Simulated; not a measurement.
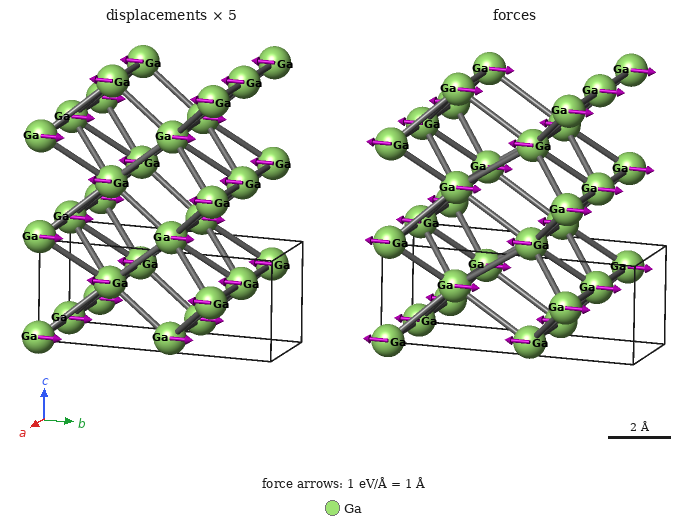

Left: a symmetric starting cell of Ga, with purple arrows for the displacements applied to it (without the part that the change of the cell carries along). Right: the displaced structure with the computed forces. Besides, the cell is strained by +8.6 % along b, +2.0 % roughly along a, −2.7 % along [1 0 3] (volume +7.8 %). Style: ball-and-stick. Shown: the conventional cell (2 times the calculation's cell), repeated 2 × 1 × 3 with one cell outlined, slightly off an axis. Lengths and directions refer to the drawn axes.

The calculation used an electronic-structure code, DFT PBE, scalar-relativistic, plane waves, PAW. (plane-wave cutoff 420 eV; k-point mesh 16 × 16 × 12; occupations gaussian; smearing width 0.1 eV; no spin polarisation)

How do the forces relate to the distortion?

Answer. Atoms are displaced by 0.16 Å relative to the cell. No relaxation follows. The starting cell wasn't computed here and needn't be at equilibrium, so the pressure needn't be due to the change alone. The pressure is 0.2 GPa (not all of it need come from the change, since the unchanged cell can be under pressure at this level too). The principal stresses (compression positive) are 1.8 GPa roughly along a, 0.2 GPa along c, −1.3 GPa along b. The largest forces, 0.87 eV/Å, act on 2 Ga atoms of the calculation's cell. The forces point straight back along the displacements (cosine −1.00). Among the bonded contacts that change: Ga–Ga 2.688 → 3.082 Å, Ga–Ga 2.863 → 2.731 Å, Ga–Ga 2.920 → 2.821 Å, Ga–Ga 2.766 → 2.816 Å. The space group stays C2/c (No. 15).

The PBE single point behind this (2 atoms in its input) took 34 s of wall time on one thread (processor not recorded). The program was a development build.
